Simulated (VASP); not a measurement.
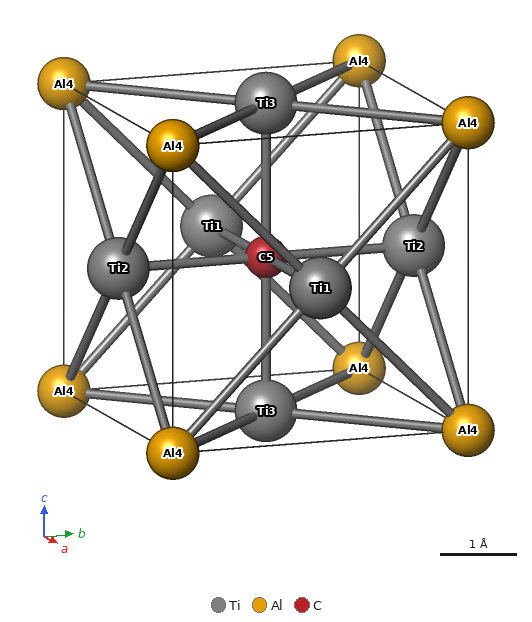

*The structure as given in the input (ball-and-stick view of the cell of the calculation, seen slightly off an axis; atoms are numbered from 1 in the order of the input).*

# Ti₃AlC: geometry relaxation

System: Ti₃AlC (5 atoms in the cell).
Method: Kohn-Sham DFT of a periodic cell, PBE with MBD, VASP PAW PBE potentials, recommended (VASP 6.6.1).

The structure derives from a Materials Project entry. The run did not end well. It belongs to a series of runs on one base structure; here: dispersion = MBD.

**INCAR**
```
ALGO = Normal
EDIFF = 1E-7
EDIFFG = -0.02
ENCUT = 600
GGA = PE
IBRION = 2
ISIF = 3
ISMEAR = -1
IVDW = 202
LASPH = True
LCHARG = False
LREAL = False
LWAVE = False
NELM = 80
NSW = 40
PREC = Accurate
SIGMA = 0.05
```

**KPOINTS**
```
k-points
0
Gamma
  5 5 5
```

**POSCAR**
```
Ti3AlC
1.0
    4.1699373300      0.0000000000      0.0000000000
    0.0000000000      4.1699373300      0.0000000000
    0.0000000000      0.0000000000      4.1699373300
Ti Al C
3 1 1
Direct
    0.0000000000      0.5000000000      0.5000000000
    0.5000000000      0.0000000000      0.5000000000
    0.5000000000      0.5000000000      0.0000000000
    0.0000000000      0.0000000000      0.0000000000
    0.5000000000      0.5000000000      0.5000000000
```

Machine: 1 thread of Intel Xeon (Granite Rapids), 64 GiB of memory available, shared host.

Run as:
```bash
cat potpaw_PBE.64/Ti_sv/POTCAR potpaw_PBE.64/Al/POTCAR potpaw_PBE.64/C/POTCAR > POTCAR
mpirun -np 1 vasp_std > vasp.out
```

**OSZICAR**
```
N       E                     dE             d eps       ncg     rms          rms(c)
DAV:   1     0.546289100975E+03    0.54629E+03   -0.23975E+04   500   0.216E+03
DAV:   2     0.312574468667E+02   -0.51503E+03   -0.51106E+03   500   0.613E+02
DAV:   3    -0.422579256323E+02   -0.73515E+02   -0.72665E+02   909   0.186E+02
DAV:   4    -0.489185348640E+02   -0.66606E+01   -0.66416E+01   720   0.515E+01
DAV:   5    -0.493304874601E+02   -0.41195E+00   -0.41123E+00   823   0.118E+01    0.236E+01
DAV:   6    -0.394344318586E+02    0.98961E+01   -0.77606E+01   718   0.654E+01    0.580E+00
DAV:   7    -0.394976710515E+02   -0.63239E-01   -0.56994E+00   652   0.156E+01    0.400E+00
DAV:   8    -0.394908743100E+02    0.67967E-02   -0.62831E-01   693   0.456E+00    0.129E+00
DAV:   9    -0.394843566565E+02    0.65177E-02   -0.26337E-01   767   0.258E+00    0.721E-01
DAV:  10    -0.394826265410E+02    0.17301E-02   -0.33656E-02   703   0.128E+00    0.307E-01
DAV:  11    -0.394828715313E+02   -0.24499E-03   -0.37668E-03   782   0.454E-01    0.551E-02
DAV:  12    -0.394828879624E+02   -0.16431E-04   -0.28662E-04   752   0.107E-01    0.132E-02
DAV:  13    -0.394828863339E+02    0.16286E-05   -0.26977E-05   806   0.449E-02    0.433E-03
DAV:  14    -0.394828856691E+02    0.66481E-06   -0.57804E-06   712   0.136E-02    0.162E-03
DAV:  15    -0.394828860517E+02   -0.38260E-06   -0.60626E-07   542   0.295E-03    0.533E-04
DAV:  16    -0.394828860509E+02    0.80854E-09   -0.22859E-07   373   0.163E-03
```

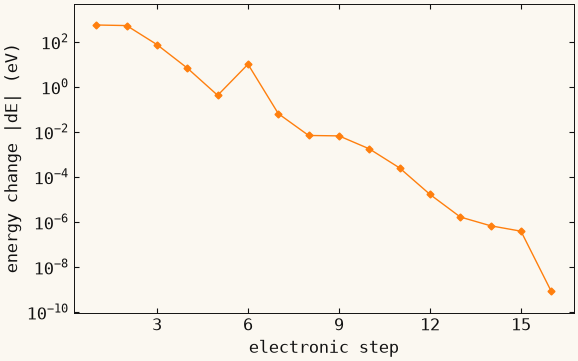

*Convergence of the self-consistent field: energy change |dE| against the electronic step.*

It takes 16 electronic steps. The density is held fixed in the first few steps, and dE rises again when its update begins.

**Parts of OUTCAR**
```
EDIFF = 1E-7
   EDIFFG = -0.02
   ENCUT = 600
   GGA = PE
   IBRION = 2
   ISIF = 3
   ISMEAR = -1
   IVDW = 202
   LASPH = True
   LREAL = False
   NELM = 80
   NSW = 40
   PREC = Accurate
  IVDW = 202
  VDW_C6AU =   1044.000   528.000    46.600 au
  VDW_ALPHA =   98.000  60.000  12.000 au
  VDW_R0AU =    4.516   4.327   3.590 au
  VDW_RADIUS =    50.000 A
  VDW_SR =     0.830
  VDW_D =     6.000

 ion  position               nearest neighbor table
   1  0.000  0.500  0.500-   5 2.08   5 2.08   4 2.95   4 2.95   4 2.95   4 2.95
   2  0.500  0.000  0.500-   5 2.08   5 2.08   4 2.95   4 2.95   4 2.95   4 2.95
   3  0.500  0.500  0.000-   5 2.08   5 2.08   4 2.95   4 2.95   4 2.95   4 2.95
   4  0.000  0.000  0.000-   1 2.95   2 2.95   3 2.95   1 2.95   2 2.95   1 2.95   3 2.95   1 2.95
                             2 2.95   3 2.95   2 2.95   3 2.95
   5  0.500  0.500  0.500-   1 2.08   2 2.08   3 2.08   3 2.08   2 2.08   1 2.08

  LATTYP: Found a simple cubic cell.
 ALAT       =     4.1699373300

  Lattice vectors:

 A1 = (   4.1699373300,   0.0000000000,   0.0000000000)
 A2 = (   0.0000000000,   4.1699373300,   0.0000000000)
 A3 = (   0.0000000000,   0.0000000000,   4.1699373300)

Analysis of symmetry for initial positions (statically):
=====================================================================
 Subroutine PRICEL returns:
 Original cell was already a primitive cell.

 Routine SETGRP: Setting up the symmetry group for a
 simple cubic supercell.

 Subroutine GETGRP returns: Found 48 space group operations
 (whereof 48 operations were pure point group operations)
 out of a pool of 48 trial point group operations.

The static configuration has the point symmetry O_h .

Analysis of symmetry for dynamics (positions and initial velocities):
=====================================================================
 Subroutine PRICEL returns:
 Original cell was already a primitive cell.

 Routine SETGRP: Setting up the symmetry group for a
 simple cubic supercell.

 Subroutine GETGRP returns: Found 48 space group operations
 (whereof 48 operations were pure point group operations)
 out of a pool of 48 trial point group operations.

The dynamic configuration has the point symmetry O_h .

 Subroutine INISYM returns: Found 48 space group operations
 (whereof 48 operations are pure point group operations),
 and found     1 'primitive' translations

----------------------------------------------------------------------------------------

                                     Primitive cell

  volume of cell :      72.5084

  direct lattice vectors                    reciprocal lattice vectors
     4.169937330  0.000000000  0.000000000     0.239811758  0.000000000  0.000000000
     0.000000000  4.169937330  0.000000000     0.000000000  0.239811758  0.000000000
     0.000000000  0.000000000  4.169937330     0.000000000  0.000000000  0.239811758

  length of vectors
     4.169937330  4.169937330  4.169937330     0.239811758  0.239811758  0.239811758

  position of ions in fractional coordinates (direct lattice)
     0.000000000  0.500000000  0.500000000
     0.500000000  0.000000000  0.500000000
     0.500000000  0.500000000  0.000000000
     0.000000000  0.000000000  0.000000000
     0.500000000  0.500000000  0.500000000

  ion indices of the primitive-cell ions
   primitive index   ion index
                 1           1
                 2           2
                 3           3
                 4           4
                 5           5

----------------------------------------------------------------------------------------

 KPOINTS: k-points

Automatic generation of k-mesh.
 Grid dimensions read from file:
 generate k-points for:    5    5    5

 Generating k-lattice:

  Cartesian coordinates                     Fractional coordinates (reciprocal lattice)
     0.047962352  0.000000000  0.000000000     0.200000000  0.000000000  0.000000000
     0.000000000  0.047962352  0.000000000     0.000000000  0.200000000  0.000000000
     0.000000000  0.000000000  0.047962352     0.000000000  0.000000000  0.200000000

  Length of vectors
     0.047962352  0.047962352  0.047962352

  Shift w.r.t. Gamma in fractional coordinates (k-lattice)
     0.000000000  0.000000000  0.000000000

 Subroutine IBZKPT returns following result:
 ===========================================

 Found     10 irreducible k-points:

 Following reciprocal coordinates:
            Coordinates               Weight
  0.000000  0.000000  0.000000      1.000000
  0.200000  0.000000  0.000000      6.000000
  0.400000  0.000000  0.000000      6.000000
  0.200000  0.200000  0.000000     12.000000
  0.400000  0.200000  0.000000     24.000000
  0.400000  0.400000  0.000000     12.000000
  0.200000  0.200000  0.200000      8.000000
  0.400000  0.200000  0.200000     24.000000
  0.400000  0.400000  0.200000     24.000000
  0.400000  0.400000  0.400000      8.000000
   k-points           NKPTS =     10   k-points in BZ     NKDIM =     10   number of bands    NBANDS=     25
   number of dos      NEDOS =    301   number of ions     NIONS =      5
   total plane-waves  NPLWV =  46656
   dimension x,y,z NGX =    36 NGY =   36 NGZ =   36
   dimension x,y,z NGXF=    72 NGYF=   72 NGZF=   72
   ions per type =               3   1   1
   NGX,Y,Z   is equivalent  to a cutoff of  14.35, 14.35, 14.35 a.u.
   NGXF,Y,Z  is equivalent  to a cutoff of  28.70, 28.70, 28.70 a.u.
 SYSTEM =  unknown system
   PREC   = accura    normal or accurate (medium, high low for compatibility)
   ISTART =      0    job   : 0-new  1-cont  2-samecut
   ICHARG =      2    charge: 1-file 2-atom 10-const
   ISPIN  =      1    spin polarized calculation?
   LNONCOLLINEAR =      F non collinear calculations
   LSORBIT =      F    spin-orbit coupling
   LASPH  =      T    aspherical Exc in radial PAW
   ENCUT  =  600.0 eV  44.10 Ry    6.64 a.u.   8.33  8.33  8.33*2*pi/ulx,y,z
   NELM   =     80;   NELMIN=  2; NELMDL= -5     # of ELM steps
   EDIFF  = 0.1E-06   stopping-criterion for ELM
   LREAL  =      F    real-space projection
   EDIFFG = -.2E-01   stopping-criterion for IOM
   NSW    =     40    number of steps for IOM
   IBRION =      2    ionic relax: 0-MD 1-quasi-New 2-CG
   NFREE  =      1    steps in history (QN), initial steepest desc. (CG)
   ISIF   =      3    stress and relaxation
   ISYM   =      2    0-nonsym 1-usesym 2-fastsym
   POTIM  = 0.5000    time-step for ionic-motion
   TEBEG  =    0.0;   TEEND  =   0.0 temperature during run
   PSTRESS=    0.0 pullay stress
   NELECT =      43.0000    total number of electrons
   NUPDOWN=      -1.0000    fix difference up-down
   EMIN   =  10.00;   EMAX   =-10.00  energy-range for DOS
   EFERMI =   0.00;   METHOD = LEGACY
   ISMEAR =    -1;   SIGMA  =   0.05  broadening in eV -4-tet -1-fermi 0-gaus
   EFERMI_NEDOS =   21; number of points for ismear=-14 and -15
   IALGO  =     38    algorithm
   IMIX   =      4    mixing-type and parameters
     AMIX     =   0.40;   BMIX     =  1.00
     AMIX_MAG =   1.60;   BMIX_MAG =  1.00
  volume/ion in A,a.u.               =      14.50        97.86
  Fermi-wavevector in a.u.,A,eV,Ry     =   1.375418  2.599164 25.739167  1.891775
  Thomas-Fermi vector in A             =   2.500756
   LORBIT       =      0    0 simple, 1 ext, 2 COOP (PROOUT), +10 PAW based schemes
   GGA     = PE    functional components
   LHFCALC =     F    Hartree Fock is set to
   AEXX    =    0.0000 exact exchange contribution
   IVDW    =   202    specifies the selected vdW correction
   LEPSILON=     F    determine dielectric tensor
   LRPA    =     F    only Hartree local field effects (RPA)
 conjugate gradient relaxation of ions
 non-spin polarized calculation
  energy-cutoff  :      600.00
  volume of cell :       72.51
 maximum number of plane-waves:      2469
 NGX is ok and might be reduce to    36
   NGX = 17   NGY = 17   NGZ = 17

 number of electron      43.0000001 magnetization

 Free energy of the ion-electron system (eV)
  ---------------------------------------------------
  ext. energy  EPLUGINS =         0.00000000
  ---------------------------------------------------
  free energy    TOTEN  =       -39.48288605 eV

  energy without entropy =      -39.45435515  energy(sigma->0) =      -39.46862060

 E-fermi :   8.5621     XC(G=0): -11.4353     alpha+bet :-16.3901

 val. band max:        8.4082687604   @ k =   0.4000   0.4000   0.0000
 cond. band min:       8.5915997730   @ k =   0.4000   0.4000   0.2000
 fundamental gap:      0.1833310126
 Fermi energy:         8.5621242962

 k-point     1 :       0.0000    0.0000    0.0000
  band No.  band energies     occupation
      1     -48.4404      2.00000
      2     -48.3301      2.00000
      3     -48.3301      2.00000
      4     -24.8757      2.00000
      5     -24.8757      2.00000
      6     -24.8757      2.00000
      7     -24.6345      2.00000
      8     -24.6345      2.00000
      9     -24.6345      2.00000
     10     -24.4469      2.00000
     11     -24.4469      2.00000
     12     -24.4469      2.00000
     13      -3.3185      2.00000
     14       1.5731      2.00000
     15       6.6021      2.00000
     16       6.6021      2.00000
     17       6.6021      2.00000
     18       6.7238      2.00000
     19       6.7238      2.00000
     20       7.0189      2.00000
     21       7.0189      2.00000
     22       7.0189      2.00000
     23       9.8848      0.00000
     24       9.8848      0.00000
     25       9.8848      0.00000

 k-point     2 :       0.2000    0.0000    0.0000
  band No.  band energies     occupation
      1     -48.4311      2.00000
      2     -48.3393      2.00000
      3     -48.3300      2.00000
      4     -24.8530      2.00000
      5     -24.8530      2.00000
      6     -24.8411      2.00000
      7     -24.6420      2.00000
      8     -24.6420      2.00000
      9     -24.6371      2.00000
     10     -24.4907      2.00000
     11     -24.4626      2.00000
     12     -24.4626      2.00000
     13      -3.0666      2.00000
     14       1.8034      2.00000
     15       5.4173      2.00000
     16       6.2759      2.00000
     17       6.2759      2.00000
     18       6.7511      2.00000
     19       7.0505      2.00000
     20       7.1003      2.00000
     21       7.1003      2.00000
     22       7.1538      2.00000
     23       9.4022      0.00000
     24       9.6733      0.00000
     25       9.7996      0.00000

 k-point     3 :       0.4000    0.0000    0.0000
  band No.  band energies     occupation
      1     -48.4096      2.00000
      2     -48.3609      2.00000
      3     -48.3298      2.00000
      4     -24.8054      2.00000
      5     -24.8054      2.00000
      6     -24.7512      2.00000
      7     -24.6644      2.00000
      8     -24.6644      2.00000
      9     -24.6414      2.00000
     10     -24.5956      2.00000
     11     -24.4886      2.00000
     12     -24.4886      2.00000
     13      -2.5807      2.00000
     14       2.1321      2.00000
     15       4.6034      2.00000
     16       5.5325      2.00000
     17       5.9574      2.00000
     18       5.9574      2.00000
     19       7.0183      2.00000
     20       7.0183      2.00000
     21       7.4306      2.00000
     22       7.7764      2.00000
     23       9.1607      0.00001
     24       9.2751      0.00000
     25       9.9553      0.00000

 k-point     4 :       0.2000    0.2000    0.0000
  band No.  band energies     occupation
      1     -48.4226      2.00000
      2     -48.3427      2.00000
      3     -48.3350      2.00000
      4     -24.8699      2.00000
      5     -24.8295      2.00000
      6     -24.7825      2.00000
      7     -24.6817      2.00000
      8     -24.6469      2.00000
      9     -24.6074      2.00000
     10     -24.5541      2.00000
     11     -24.4816      2.00000
     12     -24.4410      2.00000
     13      -2.8157      2.00000
     14       2.0366      2.00000
     15       5.0499      2.00000
     16       5.6727      2.00000
     17       5.9894      2.00000
     18       6.4656      2.00000
     19       6.7873      2.00000
     20       7.0624      2.00000
     21       7.4495      2.00000
     22       7.5586      2.00000
     23       9.3007      0.00000
     24       9.5133      0.00000
     25       9.6161      0.00000

 k-point     5 :       0.4000    0.2000    0.0000
  band No.  band energies     occupation
      1     -48.4024      2.00000
      2     -48.3610      2.00000
      3     -48.3367      2.00000
      4     -24.8371      2.00000
      5     -24.7792      2.00000
      6     -24.7576      2.00000
      7     -24.7004      2.00000
      8     -24.6645      2.00000
      9     -24.6313      2.00000
     10     -24.5765      2.00000
     11     -24.5152      2.00000
     12     -24.4504      2.00000
     13      -2.3288      2.00000
     14       2.3723      2.00000
     15       4.3742      2.00000
     16       5.0508      2.00000
     17       5.6835      2.00000
     18       5.7609      2.00000
     19       6.7452      2.00000
     20       6.9900      2.00000
     21       7.8310      2.00000
     22       8.0918      1.99984
     23       8.9951      0.00035
     24       9.1715      0.00001
     25       9.9873      0.00000

 [... the levels of 4 k-points are left out ...]

 k-point    10 :       0.4000    0.4000    0.4000
  band No.  band energies     occupation
      1     -48.3734      2.00000
      2     -48.3628      2.00000
      3     -48.3628      2.00000
      4     -25.0263      2.00000
      5     -24.8334      2.00000
      6     -24.8301      2.00000
      7     -24.8301      2.00000
      8     -24.5250      2.00000
      9     -24.5250      2.00000
     10     -24.5166      2.00000
     11     -24.4207      2.00000
     12     -24.4207      2.00000
     13      -1.0503      2.00000
     14       3.2497      2.00000
     15       3.4840      2.00000
     16       3.4840      2.00000
     17       3.6652      2.00000
     18       6.5876      2.00000
     19       6.8435      2.00000
     20       6.8435      2.00000
     21       8.7608      0.03695
     22       8.7608      0.03694
     23       8.9342      0.00117
     24       8.9513      0.00083
     25       8.9514      0.00083

------------------------ aborting loop because EDIFF is reached ----------------------------------------

  Hirshfeld charges:
            ion         q(e)
   ------------------------------
      1     Ti       0.23144371
      2     Ti       0.23144371
      3     Ti       0.23144371
      4     Al      -0.13817315
      5     C       -0.55615798
 -----------------------------------------------------------------------------
|                                                                             |
|     EEEEEEE  RRRRRR   RRRRRR   OOOOOOO  RRRRRR      ###     ###     ###     |
|     E        R     R  R     R  O     O  R     R     ###     ###     ###     |
|     E        R     R  R     R  O     O  R     R     ###     ###     ###     |
|     EEEEE    RRRRRR   RRRRRR   O     O  RRRRRR       #       #       #      |
|     E        R   R    R   R    O     O  R   R                               |
|     E        R    R   R    R   O     O  R    R      ###     ###     ###     |
|     EEEEEEE  R     R  R     R  OOOOOOO  R     R     ###     ###     ###     |
|                                                                             |
|     Error(vdw_tsscs_range_separated_k): alphaTSscreened(pp)<=0 5 -8.331     |
|                                                                             |
|       ---->  I REFUSE TO CONTINUE WITH THIS SICK JOB ... BYE!!! <----       |
|                                                                             |
 -----------------------------------------------------------------------------
```

**Outcome**

- outcome: ended with an error
- space group (tolerance 0.01 Å): Pm-3m (221)
- wall time: 21 s

**Diagnosis**

The run ended with an error. Further notes kept with the run: Error(vdw_tsscs_range_separated_k): alphaTSscreened(pp)<=0 5 -8.331 ---->  I REFUSE TO CONTINUE WITH THIS SICK JOB ... BYE!!! <----.
